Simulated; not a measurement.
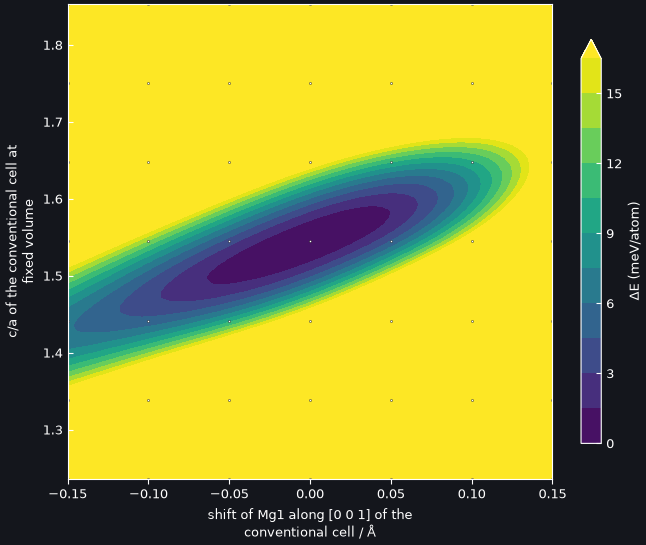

MgO (P6_3mc, No. 186; 4 atoms in the cell). 
- The energy is mapped over a free internal coordinate and the cell.
- The first coordinate is: shift of Mg1 along [0 0 1] of the conventional cell, Cartesian (0 0 1), its symmetry partners moved as symmetry demands (measured in the relaxed cell); the second: c/a of the conventional cell at fixed volume.
- Nothing is relaxed (all other coordinates fixed).
- Grid: 7 × 7 points.
- Points are written as (first, second).
- All energies are given in meV/atom relative to the lowest grid point.
- Method: DFT PBE, scalar-relativistic, plane waves, PAW. Settings: cutoff 520 eV, k-mesh 9×9×6 in the order of the run's cell vectors, gaussian smearing 0.05 eV, no spin polarisation.

Drawn: filled contours, dots at the grid points, one colour for all values above the top of the scale. Between grid points the surface is interpolated.

Q: Estimate the position of the minimum and the force constants in these coordinates.

A: The interpolated minimum is at the first coordinate ≈ 0.000 Å, the second coordinate ≈ 1.545. The curvatures there are about 13 eV/Å² and 16 eV, with a cross term of about −12 eV/Å (per cell of 4 atoms). Round the minimum the valley is strongly tilted: raising the first coordinate shifts the best value of the second coordinate upwards (coupling k₁₂/√(k₁₁k₂₂) about −0.8).

PAW datasets: the set soft_1.

Time and hardware: the run behind this (4 atoms in its input) took 4.4 min of wall time on one thread of Intel Xeon Platinum 8259CL (Skylake/Cascade Lake). Launch command: `dft run input.yaml --threads 1 --pin off --max-ram 2048MiB --backend cpu --events-out ev --progress --plain --runs-dir out`. The host was shared, so the time is rough. The program was a development build.
